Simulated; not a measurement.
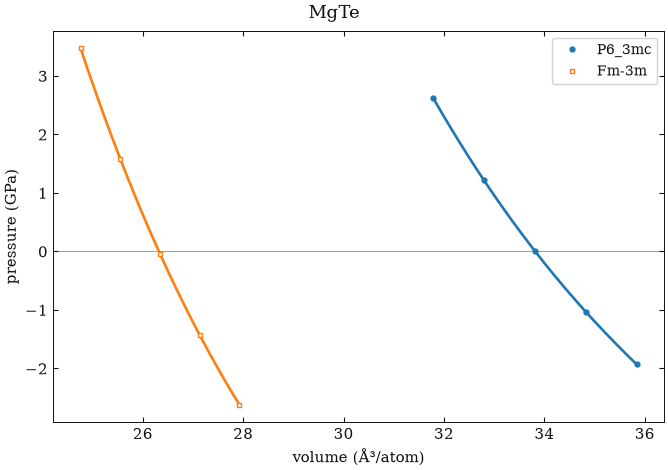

Plotted: pressure against volume, with one curve for each structure, for MgTe.

Method: third-order Birch-Murnaghan fit to density functional energies at scaled volumes of the given relaxed cell, shape and atoms relaxed at each volume (as far as symmetry leaves them free); energies count from the fitted minimum; plane waves with PAW datasets, Γ-centred k mesh. Level: r2SCAN, no spin polarisation.

- wave cutoff: 500 eV
- occupations: Gaussian
- smearing width: 0.02 eV

Settings that differ: P6_3mc: k mesh 6×6×4; Fm-3m: k mesh 8×8×8.

Tabulate the plotted points.

P6_3mc:
| volume (Å³/atom) | pressure (GPa) |
| --- | --- |
| 31.779 | 2.63 |
| 32.793 | 1.22 |
| 33.807 | 0.01 |
| 34.822 | −1.03 |
| 35.836 | −1.93 |

Fm-3m:
| volume (Å³/atom) | pressure (GPa) |
| --- | --- |
| 24.761 | 3.47 |
| 25.551 | 1.58 |
| 26.341 | −0.04 |
| 27.132 | −1.43 |
| 27.922 | −2.62 |

Cost: 10 of the runs behind this (inputs of 2 to 4 atoms) needed 4.2 to 99 s of wall time each (median 26 s), on one thread of Arm Neoverse V1. The hosts were shared with other jobs. The program was a development build.
